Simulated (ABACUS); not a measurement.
# Si (Im-3m) in ABACUS: reference runs, part 2 of 2

ABACUS 3.10.1. Earlier steps stand in the parts before.

**3. Single point, PBE (atoms moved at random, drawn with an rms of 0.05 Å)**

INPUT

```
INPUT_PARAMETERS
suffix              Si
calculation         scf
basis_type          pw
pseudo_dir          ./
symmetry            1
dft_functional      pbe
ecutwfc             36
pseudo_rcut         10
nspin               1
nbands              16
ks_solver           dav
smearing_method     fd
smearing_sigma      0.00367493
scf_thr             1e-08
scf_nmax            100
mixing_type         broyden
mixing_beta         0.7
cal_force           1
cal_stress          1
out_chg             1
out_pot             2
out_elf             1
```

STRU

```
ATOMIC_SPECIES
Si 28.0850 Si.upf

LATTICE_CONSTANT
1.8897261246

LATTICE_VECTORS
-3.3360831900 3.3360831900 3.3360831900
3.3360831900 -3.3360831900 3.3360831900
3.3360831900 3.3360831900 -3.3360831900

ATOMIC_POSITIONS
Direct

Si
0.0
6
0.5011050000 0.7516610000 0.2521510000 1 1 1
0.2455790000 0.7491610000 0.4946220000 1 1 1
0.2569390000 0.5059100000 0.7511720000 1 1 1
0.5009960000 0.2474460000 0.7432780000 1 1 1
0.7512140000 0.5048140000 0.2496510000 1 1 1
0.7514790000 0.2569920000 0.4986460000 1 1 1
```

KPT

```
K_POINTS
0
Gamma
6 6 6 0 0 0
```

Potentials or basis: PseudoDojo NC SR 0.4.1 PBE standard, plane waves.

Started as:

```console
OMP_NUM_THREADS=1 mpirun -np 4 abacus > log
```

running log:

```text
ABACUS v3.10.1

               Atomic-orbital Based Ab-initio Computation at UStc

 ------------------------------------------------------------------------------------

 READING GENERAL INFORMATION
                           global_out_dir = OUT.Si/
                           global_in_card = INPUT
                               pseudo_dir = ./
                              orbital_dir =
                                    DSIZE = 4
                                    GSIZE = 1

 READING UNITCELL INFORMATION
                                    ntype = 1
                  lattice constant (Bohr) = 1.88973
              lattice constant (Angstrom) = 1

 READING ATOM TYPE 1
[... 431 lines left out ...]
       6      -0.671376      0.0185185
[... 8 lines left out ...]
      15        6.29520    4.78430e-19
      16        8.01052    6.03642e-34

[... levels at 106 further k points ...]

------------------------------------------------------------------------------------------
 TOTAL-FORCE (eV/Angstrom)
------------------------------------------------------------------------------------------
                       Si1         0.0599840993        -0.2092527012         0.2807075592
                       Si2         0.0460527787         0.2189369554         0.1197831049
                       Si3        -0.0200725064        -0.0903878243        -0.2116979033
                       Si4         0.4564377782         0.0337772514        -0.0503480784
                       Si5        -0.2616718014        -0.2562615490        -0.1239996359
                       Si6        -0.2807303483         0.3031878677        -0.0144450464
------------------------------------------------------------------------------------------

----------------------------------------------------------------
 TOTAL-STRESS (KBAR)
----------------------------------------------------------------
        17.3632661782        -3.2844063341        -4.5487878419
        -3.2844063341        17.7681824399        -1.0968704768
        -4.5487878419        -1.0968704768        22.1162116177
----------------------------------------------------------------
 TOTAL-PRESSURE: 19.082553 KBAR

 --------------------------------------------
 !FINAL_ETOT_IS -689.4592410128365145 eV
 --------------------------------------------
```

stdout:

```text
ABACUS v3.10.1

               Atomic-orbital Based Ab-initio Computation at UStc

 UNIFORM GRID DIM        : 45 * 45 * 45
 UNIFORM GRID DIM(BIG)   : 45 * 45 * 45
 ---------------------------------------------------------
[... 25 lines left out ...]
----------------------------------------------------------------
 TOTAL-STRESS (KBAR)
----------------------------------------------------------------
        17.3632661782        -3.2844063341        -4.5487878419
        -3.2844063341        17.7681824399        -1.0968704768
        -4.5487878419        -1.0968704768        22.1162116177
----------------------------------------------------------------
 TOTAL-PRESSURE: 19.082553 KBAR
```

It took 29 s on 4 MPI ranks of Intel Xeon 6975P-C (Granite Rapids), shared host; peak memory 0.36 GiB.

What came out:

| Item | Value |
| --- | --- |
| Free energy | -689.4592 eV |
| Pressure | 1.9 GPa |
| Largest force | 0.460 eV/Å |
| Band gap on the k mesh | none (metal or under the smearing width) |

Forces in eV/Å, atoms in the order of the input:
```
Si   0.060 -0.209  0.281
Si   0.046  0.219  0.120
Si  -0.020 -0.090 -0.212
Si   0.456  0.034 -0.050
Si  -0.262 -0.256 -0.124
Si  -0.281  0.303 -0.014
```

Stress tensor (GPa, compression positive):
```
 1.74 -0.33 -0.45
-0.33  1.78 -0.11
-0.45 -0.11  2.21
```

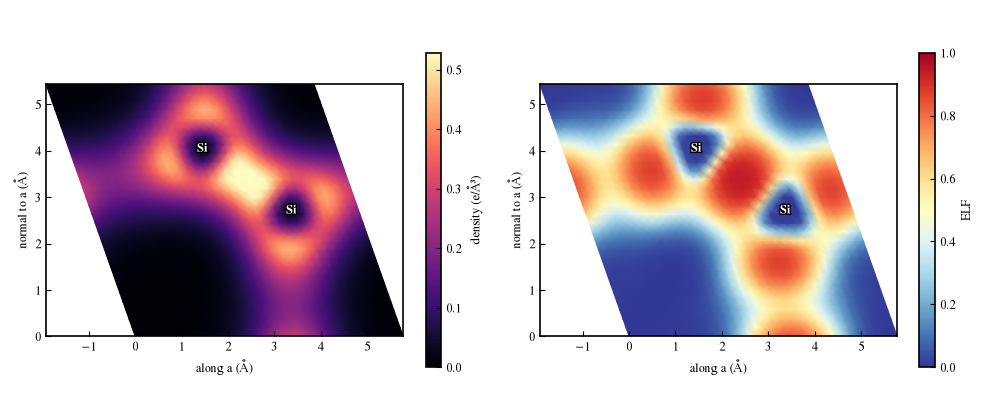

Density (left) and ELF (right) in the ac plane at y = 0.247 (fractional), which holds Si. Only atoms in the plane are labelled. Both are smooth pseudo-fields of the valence electrons: close to the nuclei they are not physical.

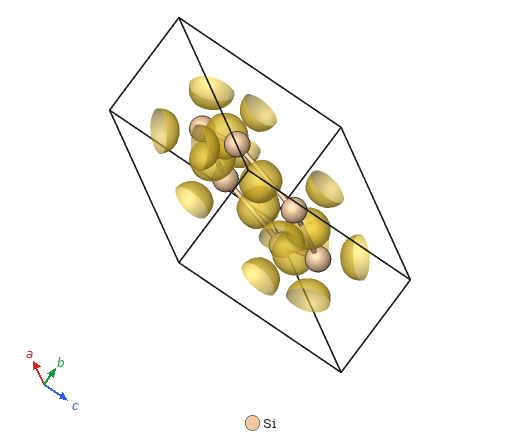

Surface of ELF = 0.85, just under the lower of the main maxima, in one cell; it is cut at the cell's faces.

Maxima of ELF: 0.95 on the Si–Si line, 1.0 Å from Si.
